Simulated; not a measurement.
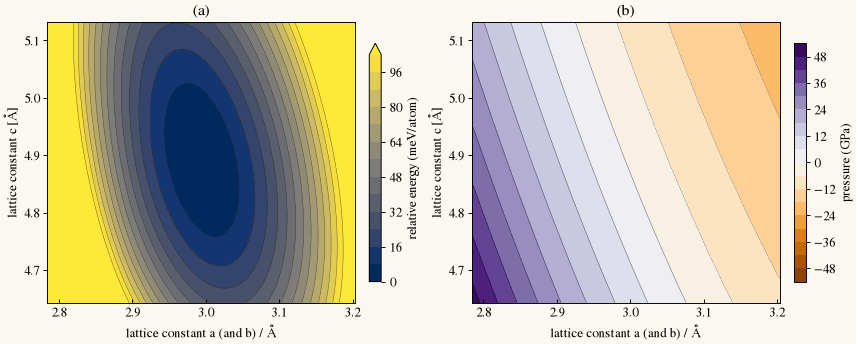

Ti2O (P-3m1, No. 164; 3 atoms in the cell). The energy is mapped over the lattice constants a and c of the conventional cell. First axis: lattice constant a (and b). Second axis: lattice constant c. Nothing is relaxed (fractional coordinates fixed). The grid has 7 × 7 points. Energies are in meV/atom, from the lowest grid point. The runs have no spin polarisation; a magnetic state may lie lower. All numbers below come from DFT PBE+U, scalar-relativistic, plane waves, PAW. Settings: cutoff 520 eV, k-mesh 15×15×8 in the order of the run's cell vectors, gaussian smearing 0.15 eV, U_eff Ti 4 eV, no spin polarisation.

Panel (a) is the energy; panel (b) is the computed pressure, in GPa.

Drawn: filled contours, one colour for all values above the top of the scale. Between grid points the surface is interpolated.

Q: How does the pressure vary over the map, and what is it at the lowest grid point?

A: It runs from −20 GPa at lattice constant a (and b) = 3.203 Å, lattice constant c = 5.132 Å to 51 GPa at lattice constant a (and b) = 2.784 Å, lattice constant c = 4.643 Å. At the lowest grid point, lattice constant a (and b) = 2.994 Å, lattice constant c = 4.887 Å, it is 0 GPa.

```tsv
lattice constant c ↓, lattice constant a (and b) →	2.784	2.854	2.924	2.994	3.064	3.134	3.203
5.132	21	9	0	−7	−13	−17	−20
5.050	25	13	3	−5	−11	−16	−19
4.969	29	16	6	−3	−9	−14	−18
4.887	34	20	9	0	−7	−12	−17
4.806	39	24	12	3	−5	−10	−15
4.724	45	29	16	6	−2	−8	−13
4.643	51	34	21	10	1	−6	−11
```

PAW datasets: the set soft_1.

Run time: the run behind this (3 atoms in its input) needed 13 min on 2 threads of Arm Neoverse N1. Launch command: `dft run input.yaml --threads 2 --pin off --max-ram 4096MiB --backend cpu --events-out ev --progress --plain --runs-dir out`. The host was shared, and the program was a development build.
